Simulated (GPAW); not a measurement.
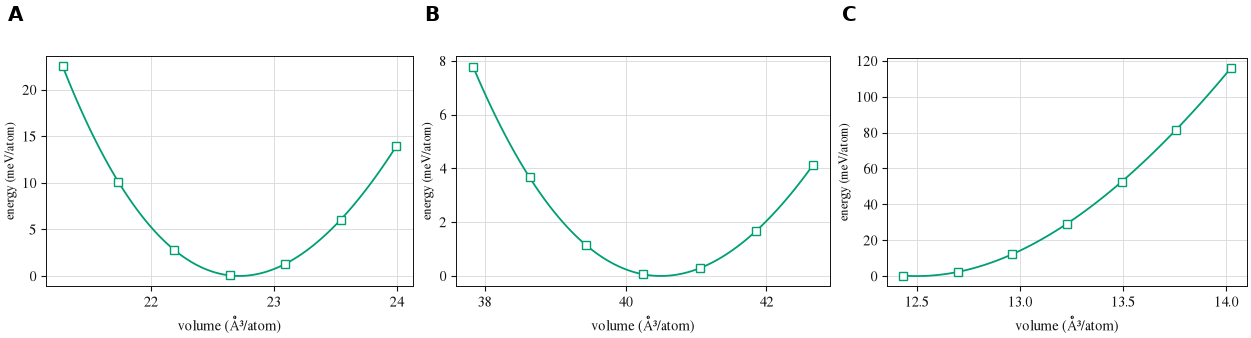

Each panel shows the energy against volume for one of these solids: Ge, Fd-3m (No. 227); RbBr, Fm-3m (No. 225); ZrC, Fm-3m (No. 225).

Method: PAW DFT in plane waves, on a grid or in atomic orbitals, no spin polarisation; energies at scaled volumes of the given cell, shape and fractions fixed, counted from the fit's minimum, third-order Birch-Murnaghan fit (GPAW 26.7.0). Level: PBEsol with D3.

> Which panel belongs to which solid?

A is Ge (energy from 0.10 meV/atom to 22.53 meV/atom, V0 22.72 Å³/atom, B0 69.4 GPa); B is RbBr (energy from 0.06 meV/atom to 7.78 meV/atom, V0 40.5 Å³/atom, B0 12.6 GPa); C is ZrC (energy from 0 meV/atom to 116 meV/atom, V0 12.5 Å³/atom, B0 244 GPa).

Cost: 3 timed runs behind this (PBEsol+D3 equation of state; inputs of 2 atoms) took 55 s to 2 min of wall time each, on one thread of Arm Neoverse V1 or Arm Neoverse V2. The hosts were shared with other jobs, which can slow a run.
